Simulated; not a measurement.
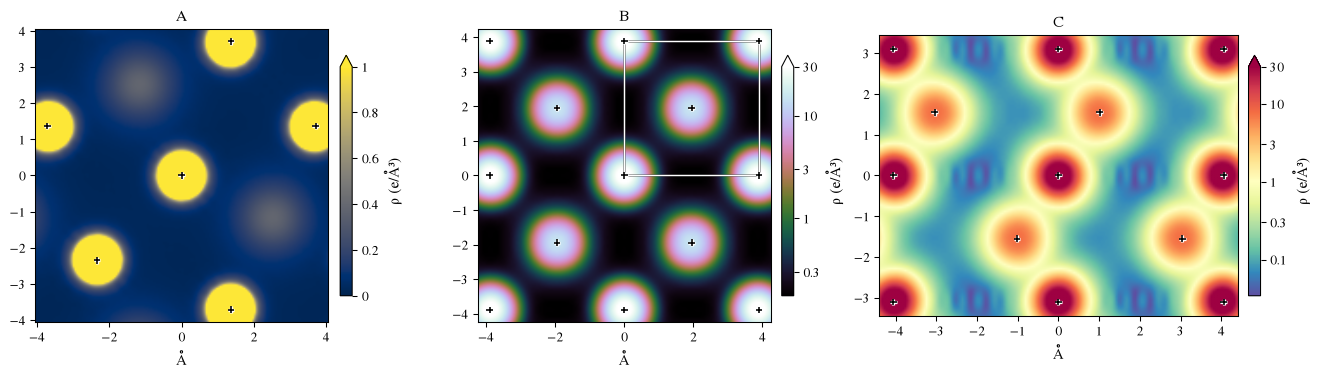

The valence charge density (pseudo) of 3 systems, each on a plane through atoms (crosses mark nuclei in the plane).

All numbers below come from an electronic-structure code, DFT PBEsol, scalar-relativistic, plane waves, PAW.

System 1: Cu2O, the (11̄0) plane of the conventional cell. Space group P4₂/nnm; changed on purpose from its base cell (strain +0.040 along x and y, -0.040 along z, atoms carried along); computed pressure about −5 GPa in this cell; computed without spin polarisation.

System 2: HfRh3, the (010) plane of the conventional cell. Space group Pm-3m; computed without spin polarisation.

```
Hf Rh
1.0
     3.89465    0.00000    0.00000
     0.00000    3.89465    0.00000
     0.00000    0.00000    3.89465
Hf Rh
1 3
Cartesian
  0.0000 0.0000 0.0000
  0.0000 1.9473 1.9473
  1.9473 0.0000 1.9473
  1.9473 1.9473 0.0000
```

System 3: Na2Au, the (001) plane of the conventional cell. Space group I4/mcm.

Question: Match each panel to its system.

Answer: Panel A is system 3, Na2Au: the plane holds Na. Na–Na (3.31 Å): ρ at the midpoint is about 0.03 e/Å³. Panel B is system 2, HfRh3: the plane holds Hf and Rh. Hf–Rh (2.75 Å): ρ at the midpoint is about 0.33 e/Å³. Panel C is system 1, Cu2O: the plane holds Cu and O. Cu–O (1.85 Å): the density is about 0.81 e/Å³ at the midpoint.

Run times: 3 timed runs behind this (PBEsol single point; inputs of 4 to 6 atoms) took 12 to 52 s of wall time each, on 1 to 2 threads of Arm Neoverse V1 or Arm Neoverse V2. Launch command of the longest: `dft run input.yaml --threads 1 --pin off --max-ram 2560MiB --backend cpu --events-out ev --progress --plain --runs-dir out`. The hosts were shared, and the program was a development build.
